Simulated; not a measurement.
System: CdSiP₂, space group I-42d (No. 122).

Starting cell:
```xyz
8
Lattice="-2.8220 2.8220 5.2504 2.8220 -2.8220 5.2504 2.8220 2.8220 -5.2504" Properties=species:S:1:pos:R:3 pbc="T T T"
Cd    0.0000    2.8220    2.6252
Cd    0.0000    0.0000    0.0000
Si    0.0000    0.0000    5.2504
Si    2.8220    0.0000    2.6252
P     1.1702    1.4110    6.5630
P     1.4110   -1.1702    3.9378
P     1.6518    1.4110    1.3126
P     1.4110    3.9922   -1.3126
```

Calculation: Born effective charges by linear response at the zone centre, in units of the proton charge, Cartesian axes of the given cell; DFT, PBEsol, plane waves, PAW. Level: PBEsol, no spin polarisation.

- periodic directions: 3
- potentials: PAW
- wave cutoff: 420 eV
- k mesh: 6×6×6

Predict the mean Born effective charge of each atom. The cases: Cd 1; Cd 2; Si 1; Si 2; P 1; P 2; P 3; P 4.

Si 1 and Si 2 share the largest size, 2.32 e, and the charges add up to 0.00 e. Cd 1 and Cd 2 are equally anisotropic; for Cd 1: its diagonal components run from 1.59 to 2.04 e.

```csv
atom,mean Born effective charge (e),Born charge xx (e),Born charge zz (e)
Cd 1,1.89,2.044,1.593
Cd 2,1.89,2.044,1.593
Si 1,2.32,2.233,2.492
Si 2,2.32,2.233,2.492
P 1,-2.11,-2.081,-2.042
P 2,-2.11,-2.196,-2.042
P 3,-2.11,-2.081,-2.042
P 4,-2.11,-2.196,-2.042
```

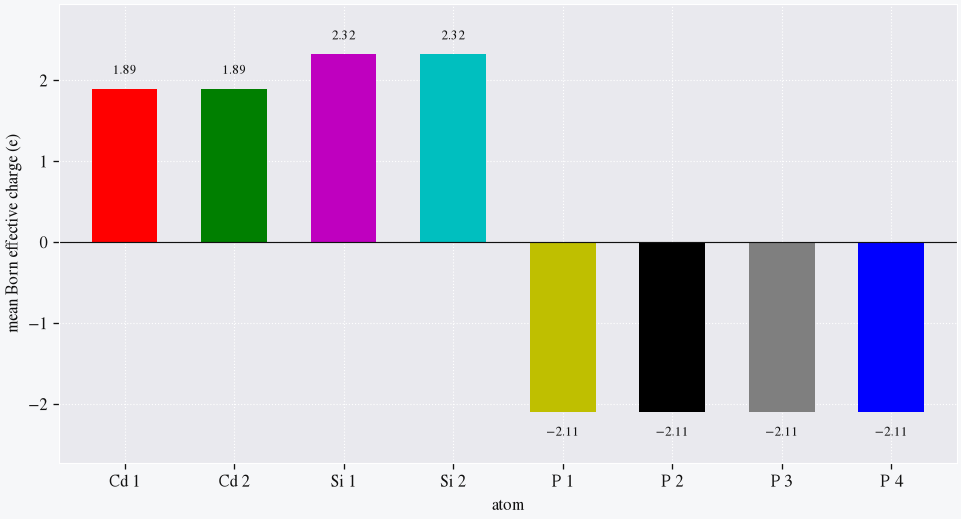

Note: response not fully shown to be converged on the k mesh.

Timing: the PBEsol phonon run behind this took 7.9 min of wall time on 2 threads of AMD EPYC 7R13 (Zen 3), with a peak memory of 3.5 GiB. Command: `dft run input.yaml --threads 2 --pin off --max-ram 29491MiB --backend cpu --events-out ev --progress --plain --runs-dir out`. The host was shared, so the time is rough. The program was a development build.
